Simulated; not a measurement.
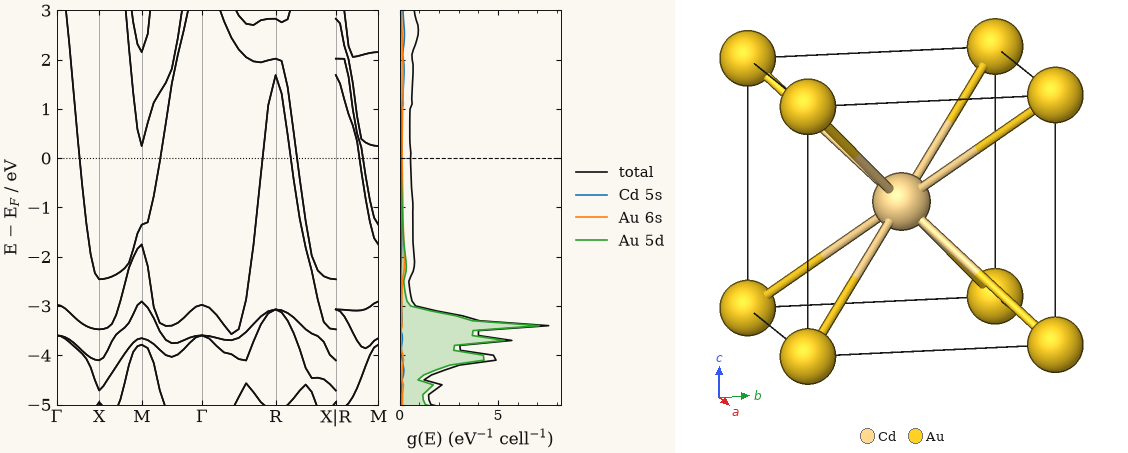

Band structure and density of states of CdAu, space group Pm-3m, 2 atoms in the cell, beside the structure. Method: DFT PBE, spin-orbit coupling, plane waves, PAW, 12×12×12 k mesh. Energies are counted from the Fermi level. The partial curves are projected on Löwdin-orthogonalised atomic shells; they sum to less than the total at higher energies, where shells without a projector contribute.

A metal: 4 spinor bands cross the Fermi level along this path (the two partners of a degenerate pair count as two). Bands cross the Fermi level on Γ–X, M–Γ, Γ–R, R–X and R–M, and not on X–M. The density of states at the Fermi level is about 0.56 per eV and cell (mean within 0.25 eV), or 0.28 per atom. The tallest peak in the window is at −3.4 eV; by projected weight it is Au 5d almost alone.

The PBE single point with spin-orbit coupling behind this (2 atoms in its input) took 18 s of wall time on one thread of Intel Xeon Platinum 8559C (Emerald Rapids). The host was shared with other jobs. The program was a development build.
